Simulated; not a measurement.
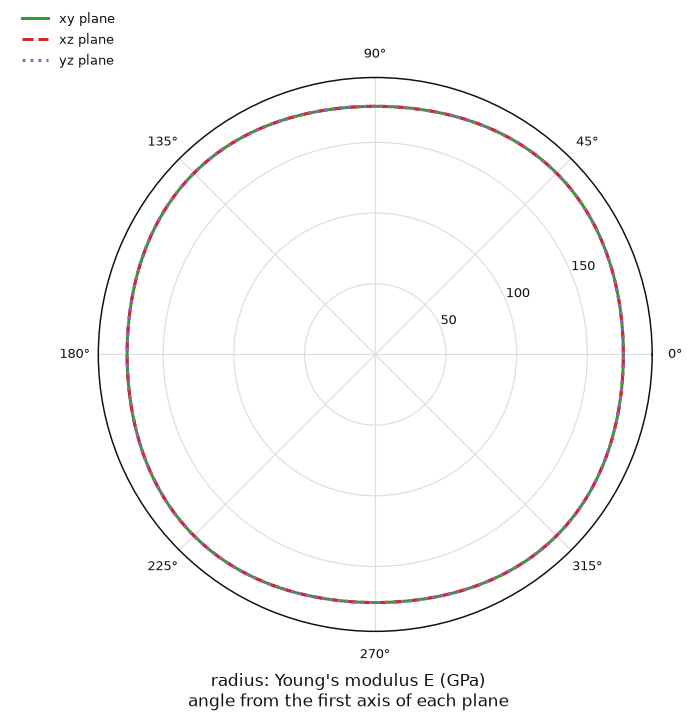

The picture above shows the Young's modulus as a function of direction in the xy, xz and yz planes.

Method: elastic stress-strain coefficients at zero temperature from small strains of the given cell, Voigt order xx yy zz yz xz xy, Cartesian axes of the cell vectors; plane waves with PAW datasets, Γ-centred k mesh. Level: PBE, no spin polarisation.

For which of these solids was it computed?
A. BP, F-43m (No. 216), 11.8 Å³/atom, ions relaxed
B. CdS, F-43m (No. 216), 26.0 Å³/atom, ions relaxed
C. CaO, Fm-3m (No. 225), 14.1 Å³/atom, ions relaxed

C, CaO: E along x, y, z: 176, 176, 176 GPa. The others give: BP, E along x, y, z: 313, 313, 313 GPa; CdS, E along x, y, z: 27.8, 27.8, 27.8 GPa.

Timing: 3 timed runs behind this (PBE elastic-constant; inputs of 2 atoms) took 6.3 to 83 s of wall time each, on one thread of Arm Neoverse V2. The hosts were shared, and the program was a development build.
